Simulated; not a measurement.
ZrS2: several calculations on one system

Part 1: Relaxation

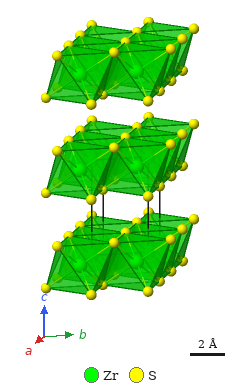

This is the input geometry for a relaxation of crystalline ZrS2 (set up in P-3m1). Style: polyhedral. Shown: the cell of the calculation, repeated 2 × 1 × 2 with one cell outlined, slightly off an axis.

These are results of DFT PBEsol, scalar-relativistic, plane waves, PAW, not measurements.

The input:
```yaml
crystal:
  lattice:
    - [3.6299990406, 0.0, 0.0]
    - [-1.8149995203, 3.1436713848, 0.0]
    - [0.0, 0.0, 5.85]
  atoms:
    - { symbol: Zr, position: [0.0, 0.0, 0.0] }
    - { symbol: S, position: [0.3333333333, 0.6666666667, 0.2492] }
    - { symbol: S, position: [0.6666666667, 0.3333333333, 0.7508] }
basis:
  ecutwfc: 420
kpoints:
  mp_grid: { grid: [9, 9, 6] }
hamiltonian:
  xc: pbesol
scf:
  occupations: { method: gaussian, width: 0.02 }
output:
  forces: true
  stress: true
  eigenvalues: true
relax:
  adjacent_minimum: "off"
  f_tol: 0.005
  max_steps: 80
  cell: { stress_tol: 0.05 }
```

Launched with:
```bash
dft run input.yaml --threads 1 --pin off --max-ram 3072MiB --backend cpu --events-out ev --progress --plain --runs-dir out
```

What does the optimiser find from here?

The largest moves relative to the cell, 0.014 Å, are those of S2 and S3. S3 goes along +c. Zr stays in place. Cell: a = b 3.630 → 3.628 Å (−0.1 %), c 5.850 → 5.886 Å (+0.6 %). Volume +0.5 %. The space group stays P-3m1 (No. 164). The energy falls by 0.7 meV per cell of the calculation in 3 accepted moves (5 points after the start). Largest force component: 0.075 eV/Å at the start, 0.0011 eV/Å at the end. The pressure goes from −0.38 to 0.01 GPa. The line search rejected the trial step at point 1 of the run, counted from 0. The SCF was repeated once at an unchanged geometry on a basis and grid sized afresh for the cell, which shifted the energy by less than 0.05 meV per cell of the calculation at most.

Part 2: Relaxation

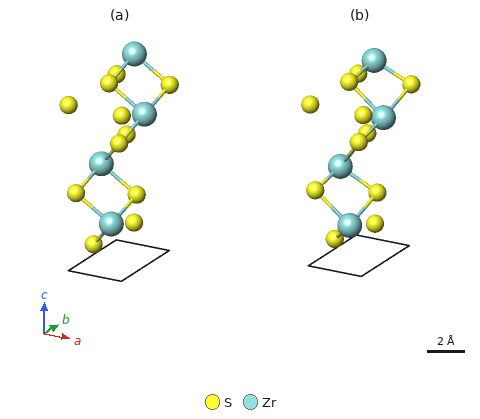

The structure of a slab of composition ZrS$_{2}$ (cut from the P-3m1 phase) before (left) and after (right) a relaxation, at one scale.

A ball-and-stick model of the cell of the calculation, outlined in the plane, without the vacuum, seen slightly off an axis.

Case: (1 0 1) slab, atoms relaxed. The slab is the (1 0 1) face of ZrS2.

Level of theory: DFT PBEsol, scalar-relativistic, plane waves, PAW.

Input
```yaml
crystal:
  lattice:
    - [3.627831863, 0.0, 0.0]
    - [-1.8139159315, 6.6717547961, 0.0]
    - [0.0, 0.0, 24.9228572669]
  atoms:
    - { symbol: S, position: [0.1699599936, 0.3399199872, 0.3009285781] }
    - { symbol: S, position: [0.4409180148, 0.8818360296, 0.3187550252] }
    - { symbol: Zr, position: [0.6108780084, 0.2217560168, 0.3654460331] }
    - { symbol: S, position: [0.780838002, 0.561676004, 0.412137041] }
    - { symbol: S, position: [0.0517960232, 0.1035920463, 0.4299634881] }
    - { symbol: Zr, position: [0.2217560168, 0.4435120335, 0.476654496] }
    - { symbol: S, position: [0.3917160104, 0.7834320208, 0.523345504] }
    - { symbol: S, position: [0.6626740316, 0.3253480631, 0.541171951] }
    - { symbol: Zr, position: [0.8326340252, 0.6652680503, 0.587862959] }
    - { symbol: S, position: [0.0025940188, 0.0051880375, 0.6345539669] }
    - { symbol: S, position: [0.2735520399, 0.5471040799, 0.652380414] }
    - { symbol: Zr, position: [0.4435120335, 0.8870240671, 0.6990714219] }
basis:
  ecutwfc: 420
kpoints:
  mp_grid: { grid: [8, 4, 1] }
hamiltonian:
  xc: pbesol
scf:
  occupations: { method: gaussian, width: 0.05 }
output:
  forces: true
  eigenvalues: true
  write_density: true
  write_potential: true
  elf: true
  volumetric_format: npy
relax:
  adjacent_minimum: "off"
  f_tol: 0.02
  max_steps: 60
efield:
  axis: 3
  dipole_correction: true
  ramp_width: 0.04
```

Command:
```bash
dft run input.yaml --threads 1 --pin off --max-ram 3072MiB --backend cpu --events-out ev --progress --plain --runs-dir out
```

Q: What changed between the two?

A: The atom that moves furthest relative to the layer's centre is Zr12 (0.36 Å along the normal (−c)). Largest moves by element: Zr 0.36 Å, S 0.30 Å. The cell doesn't change. Near-neighbour distances that change, for instance: Zr9–S10 2.549 → 2.830 Å, Zr3–S4 2.549 → 2.800 Å, Zr6–S7 2.549 → 2.763 Å, S11–Zr12 2.549 → 2.344 Å. Bond angles that change, for instance: S1–Zr3–S5 180.0° → 166.5°, S10–Zr12–S11 89.3° → 102.5°, S7–Zr9–S11 180.0° → 169.2°. Over 7 accepted moves (8 points after the start) the energy falls by 1.086 eV per cell of the calculation. Largest force component: 2.1 eV/Å at the start, 0.02 eV/Å at the end. The line search rejected the trial step at point 4 of the run, counted from 0. The run took about 13 core-minutes on a shared host.

Part 3: A change

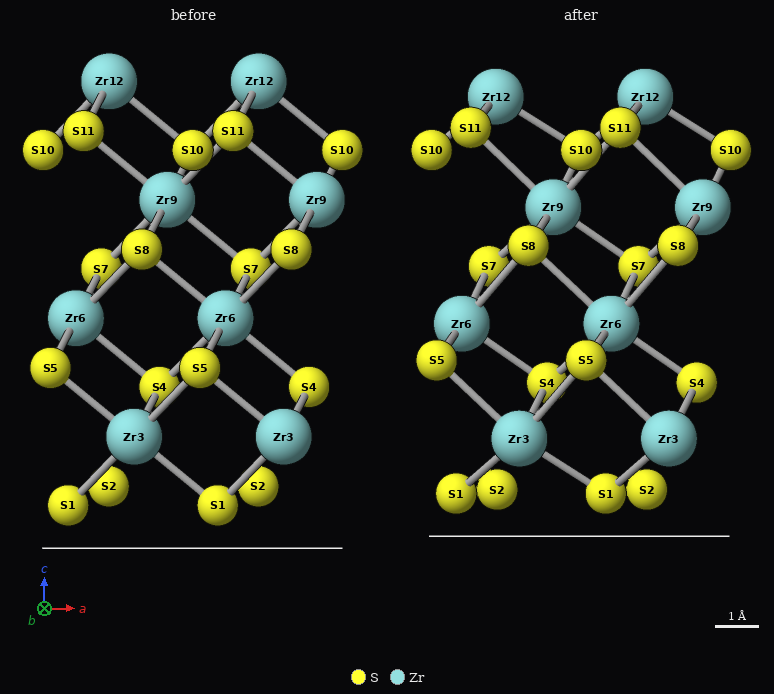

Left: a (1 0 1) slab of ZrS$_{2}$ as cut from the relaxed bulk. Right: the same structure after one change, at the same scale. A ball-and-stick model of the 2 × 1 repeat of the cell, outlined in the plane, without the vacuum, seen along the b axis.

Computed with DFT PBEsol, scalar-relativistic, plane waves, PAW. (plane-wave cutoff 420 eV; occupations gaussian; no spin polarisation) The k-mesh is chosen for each cell (9×9×6, 8×4×1). Smearing widths differ between the runs.

The atoms of the slab are relaxed at the bulk's in-plane cell.

Question: And its effect?

Answer: The surface energy (mean of the two faces) falls from 2.49 to 2.13 J/m². The top spacing, between the Zr and S planes, goes from 1.16 to 0.73 Å (−37.5 %), the bottom one (S to S) from 0.44 to 0.09 Å (−79.1 %). The cell stays as it was. The atom that moves furthest relative to the layer's centre is Zr12 (0.36 Å along the normal (−c)). By element the largest moves are Zr 0.36 Å, S 0.30 Å. Near-neighbour distances before and after: S–Zr 2.549 → 2.344 to 2.830 Å.
